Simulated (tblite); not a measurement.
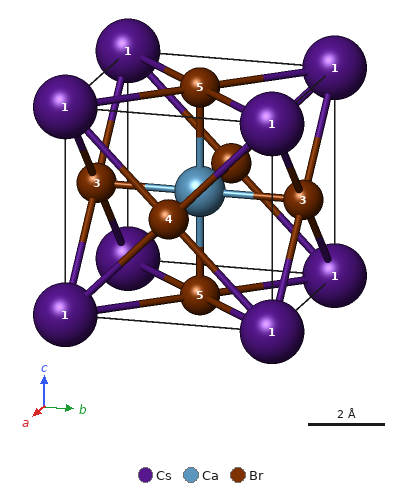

Figure 1. The structure as given in the input (ball-and-stick view of the cell of the calculation, seen slightly off an axis; atoms are numbered from 1 in the order of the input). An atom can appear more than once, as a periodic image.

# Run report: CsCaBr$_{3}$, single-point calculation

System: CsCaBr$_{3}$ (Pm-3m, 5 atoms in the cell).
Method: GFN2-xTB tight binding on a periodic cluster of cells at the zone centre (tblite 0.8.0).

The structure derives from a Materials Project entry. The geometry comes from this level: r2SCAN.

Input:
```python
import json
from ase import Atoms
from ase.build import make_supercell
from ase.units import Bohr, GPa, Hartree
from tblite.interface import Calculator

atoms = Atoms(['Cs', 'Ca', 'Br', 'Br', 'Br'],
              cell=[[5.70662922, 0.0, 0.0], [0.0, 5.70662922, 0.0], [0.0, 0.0, 5.70662922]],
              scaled_positions=[[0.0, 0.0, 0.0], [0.5, 0.5, 0.5], [0.5, 0.0, 0.5], [0.0, 0.5, 0.5], [0.5, 0.5, 0.0]],
              pbc=True)
cluster = make_supercell(atoms, [[2, 0, 0], [0, 2, 0], [0, 0, 2]])
calc = Calculator('GFN2-xTB', cluster.numbers, cluster.positions / Bohr, lattice=cluster.cell[:] / Bohr, periodic=cluster.pbc)
calc.set('temperature', 0.02 / Hartree)
calc.set('max-iter', 150)
res = calc.singlepoint()
levels = res.get('orbital-energies') * Hartree
nv = round(res.get('orbital-occupations').sum() / 2)
cells = len(cluster) // len(atoms)
out = {'energy_per_cell': res.get('energy') * Hartree / cells, 'homo': levels[nv - 1], 'lumo': levels[nv],
       'stress': (-res.get('virial') * Hartree / cluster.get_volume() / GPa).tolist(), 'charges': res.get('charges')[:len(atoms)].tolist(), 'electrons': 2 * nv / cells}
json.dump(out, open('results.json', 'w'))
for key, value in out.items():
    print(key, value)
```

Run as:
```bash
python run.py
```

Log:
```
------------------------------------------------------------
  cycle        total energy    energy error   density error
------------------------------------------------------------
      1     -101.9289843547  -1.0199153E+02   4.0119934E-01
      2     -104.5229791696  -2.5939948E+00   1.8787138E-01
      3     -102.7285936750   1.7943855E+00   3.0171733E-01
      4     -99.86845915397   2.8601345E+00   4.2680851E-01
      5     -105.2099534538  -5.3414943E+00   9.4864330E-02
      6     -105.9034206369  -6.9346718E-01   6.3096296E-02
      7     -106.0978438208  -1.9442318E-01   2.8236945E-02
      8     -106.1418438664  -4.4000046E-02   5.9051653E-03
      9     -106.1433089044  -1.4650380E-03   4.9326893E-03
     10     -106.1442950239  -9.8611946E-04   3.3394934E-03
     11     -106.1447413001  -4.4627622E-04   6.1947181E-04
     12     -106.1447723074  -3.1007324E-05   2.3248152E-04
     13     -106.1447769644  -4.6570074E-06   1.0272827E-04
     14     -106.1447776104  -6.4595584E-07   6.6088488E-05
     15     -106.1447777147  -1.0437392E-07   4.4870028E-05
     16     -106.1447777647  -4.9979761E-08   2.9637384E-05
     17     -106.1447777982  -3.3487922E-08   1.0738172E-05
------------------------------------------------------------

 total:                                   2.352 sec
energy_per_cell -361.0433153921895
homo -12.222185290798874
lumo -7.291775906458975
stress [[-0.2115586898784228, 5.8408133030170115e-06, 5.8408133289206275e-06], [5.8408133029559565e-06, -0.21155868987856288, 5.840813241391013e-06], [5.84081332884009e-06, 5.840813241306854e-06, -0.21155868987841359]]
charges [0.6642705374164989, 0.6404041450780882, -0.43488979785941967, -0.4348897978594181, -0.4348897978594742]
electrons 24.0
```

Results in brief:

| quantity | value |
| --- | --- |
| outcome | converged |
| space group (tolerance 0.01 Å) | Pm-3m (221) |
| electrons treated | 24 |
| total energy | −361.0433 eV |
| band gap | 4.93 eV |
| pressure | −0.21 GPa |
| hardware | 1 thread of Arm Neoverse V1, 24 GiB of memory available, shared host |
| wall time | 3.1 s |
| peak memory | 0.1 GiB |
